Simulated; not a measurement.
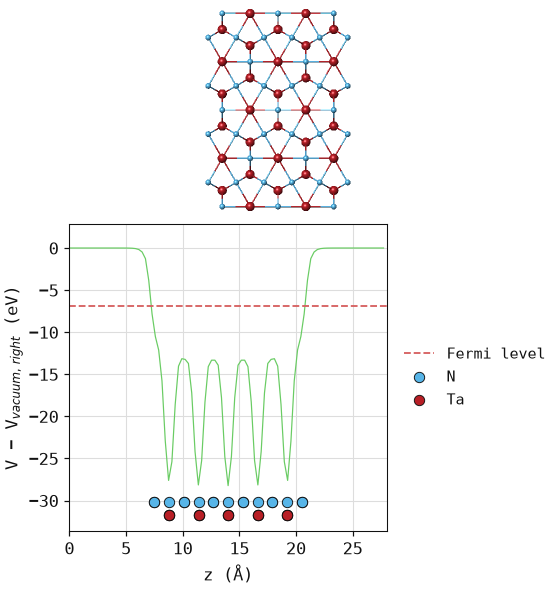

Plane-averaged electrostatic potential energy of an electron across the slab; circles at the bottom mark the heights of the atoms. The structure is drawn too. System: a (110) slab cut from TaN (P6/mmm), unrelaxed, of composition Ta$_{15}$N$_{17}$ (not the bulk's), ended by N planes, 32 atoms in the cell. DFT PBEsol, scalar-relativistic, plane waves, PAW, no spin polarisation, 12×4×1 k mesh, 420 eV cutoff, Gaussian smearing of 0.1 eV.

The work function is 6.91 eV, the same on both faces. The two vacuum levels agree, so the slab has no net dipole along its normal. The outermost atoms are 13.0 Å apart, which leaves 15.0 Å of vacuum in a cell 28.0 Å high.

The atoms aren't at rest in this cell (largest force 3.6 eV/Å), so the relaxed material can differ. Spin-orbit coupling is left out, which matters for Ta.

Cost: the PBEsol single point behind this (32 atoms in its input) needed 2.6 min of wall time on 4 threads of Intel Xeon Platinum 8375C (Ice Lake), with a peak memory of 3.6 GiB. The host was shared with other jobs. The program was a development build.
